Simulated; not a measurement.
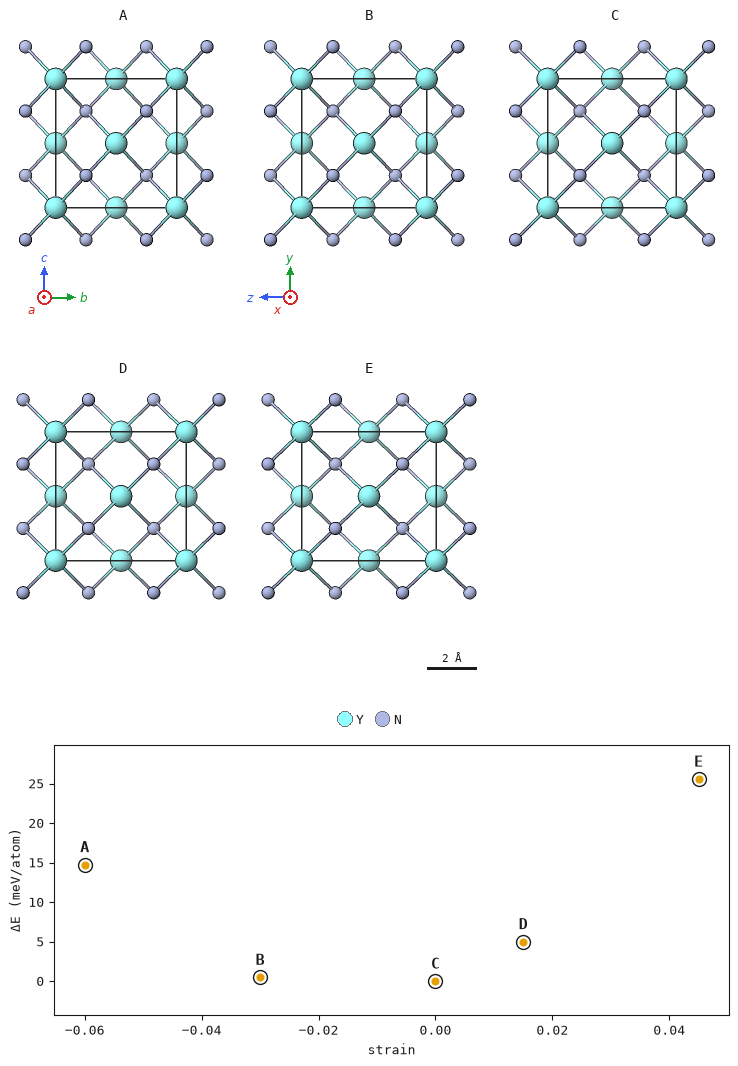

Solid YN (F-43m): the cell is strained along z alone, with the atoms kept at their fractional coordinates. x, y and z are the Cartesian axes of the input. The lettered frames are marked on the plot. The picture is a ball-and-stick view of the conventional cell (4 times the calculation's cell), seen along the a axis. Lengths and directions refer to the drawn axes.

Method: DFT r2SCAN, scalar-relativistic, plane waves, PAW. Set-up: plane-wave cutoff 500 eV; k-point mesh 10 × 10 × 10; occupations gaussian; smearing width 0.05 eV; no spin polarisation. Energies (free energies at the smearing named) are counted from the cell as listed in its source, which wasn't relaxed.

> Read off the main features of the energy profile.

Of the computed points the lowest is at the strain 0.00, 0.0 meV/atom. The end points stand at 14.7 meV/atom (−0.06) and 25.6 meV/atom (0.045). The unrelaxed reference is under a pressure of −1.9 GPa, which tilts the curve. The distortion takes the space group from F-43m to I-4m2. At the strain −0.06 the cell of the drawing goes b 5.296 → 4.978 Å.

Run times: 5 of the runs behind this (r2SCAN single point; inputs of 2 atoms) took 2.1 to 4.5 s of wall time each (median 4.2 s), on one thread (processor not recorded). Launch command: `dft run input.yaml --threads 1 --pin off --max-ram 1228MiB --backend cpu --events-out ev --progress --plain --runs-dir out`. The program was a development build.
